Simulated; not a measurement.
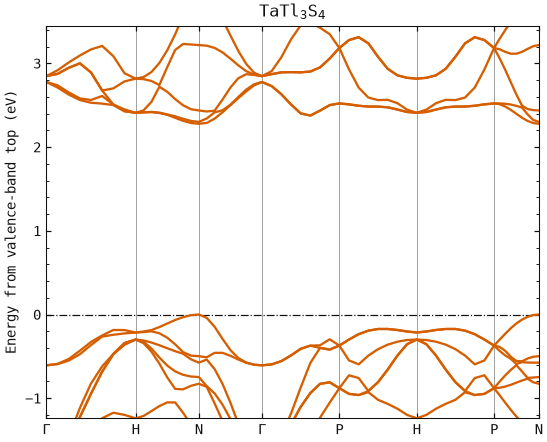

What does this figure show?

Band structure of TaTl3S4, space group I-43m, 8 atoms in the cell. Level of theory: DFT with PBE, PAW plane waves, no spin polarisation, 5×5×5 k mesh. Energies are counted from the top of the valence band. The path runs straight from each named point to the next.

The material is gapped. The gap along this path is 2.28 eV and direct: both edges lie at N. The top valence level at N is a single band, not degenerate (spin aside). The top valence band spans 0.6 eV and the lowest conduction band 0.5 eV. The direct gaps are 2.28 eV at N, 3.38 eV at Γ and 2.62 eV at H.

The atoms aren't at rest in this cell (largest force 2.1 eV/Å), so the relaxed material can differ. Spin-orbit coupling is left out, which matters for Tl and Ta.

Time and hardware: the run behind this (8 atoms in its input) needed 73 s of wall time on one thread (processor not recorded). The program was a development build.
